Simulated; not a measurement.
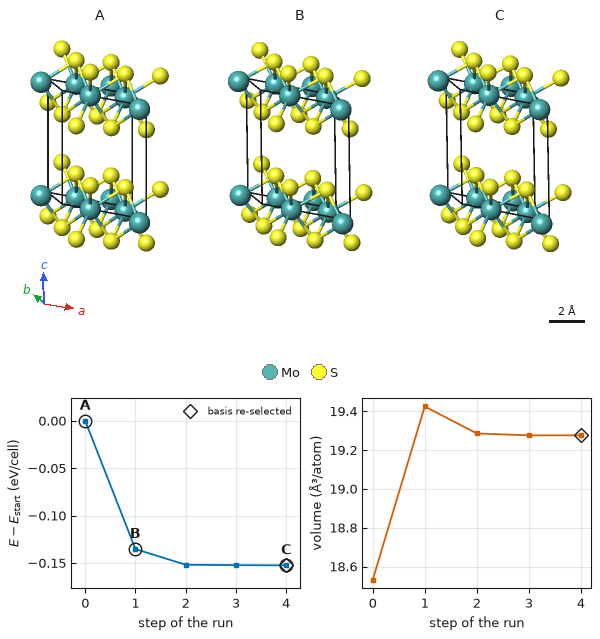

Frames of a relaxation of crystalline MoS2 (set up in Cm), marked on the history of the run. A ball-and-stick model of the conventional cell (2 times the calculation's cell), seen slightly off an axis. Lengths and directions refer to the drawn axes.

Case: film's bulk on the substrate's plane, third vector and atoms relaxed.

These are results of DFT PBEsol, scalar-relativistic, plane waves, PAW, not measurements. Settings: plane-wave cutoff 420 eV; k-point mesh 8 × 4 × 10; occupations gaussian; smearing width 0.02 eV; no spin polarisation; cell relaxed at fixed a, b, gamma; force threshold 0.01 eV/Å; at most 50 steps.

Describe the path.

Answer. The largest moves relative to the cell, 0.087 Å, are those of S atoms. By element the largest moves are S 0.087 Å, Mo 0.012 Å. The volume changes by +4.0 %, with a 5.187 → 5.381 Å (+3.7 %), b unchanged at 3.272 Å, c 6.733 → 6.804 Å (+1.1 %), β 103.3° → 105.1°. Some distances before and after: Mo–Mo 3.067 → 3.149 Å, Mo–S 2.478 → 2.414 Å, Mo–S 2.341 → 2.379 Å, Mo–S 2.448 → 2.414 Å. Bond angles that change, for instance: S–Mo–S 86.4° → 80.8°, S–Mo–S 78.4° → 82.1°, Mo–S–Mo 78.4° → 82.1°. The space group stays Cm (No. 8). The energy falls by 0.152 eV per cell of the calculation in 3 accepted moves (4 points after the start). Largest force component: 1.2 eV/Å at the start, 0.008 eV/Å at the end. Pressure: −4.42 GPa at the start and −2.47 GPa at the end. At 1 point the geometry stayed and the basis and grid were re-selected for the new cell (energy shift of 0.2 meV per cell of the calculation at most each time). Energy changes below include the shifts from bases selected anew. From step 0 to 1: S atoms move most (0.12 Å), volume +4.8 %, energy −0.135 eV per cell of the calculation. From step 1 to 4: an S atom moves most (0.03 Å), volume −0.8 %, energy −17.2 meV per cell of the calculation.

Limits of the set-up: without a dispersion correction the spacing of layers or molecules that only dispersion holds together is unreliable.

The PBEsol cell relaxation behind this (3 atoms in its input) took 22 s of wall time on 4 threads of Arm Neoverse V2, with a peak memory of 0.49 GiB. Command: `dft run input.yaml --threads 4 --pin off --max-ram 10240MiB --backend cpu --events-out ev --progress --plain --runs-dir out`. The host was shared with other jobs. The program was a development build.
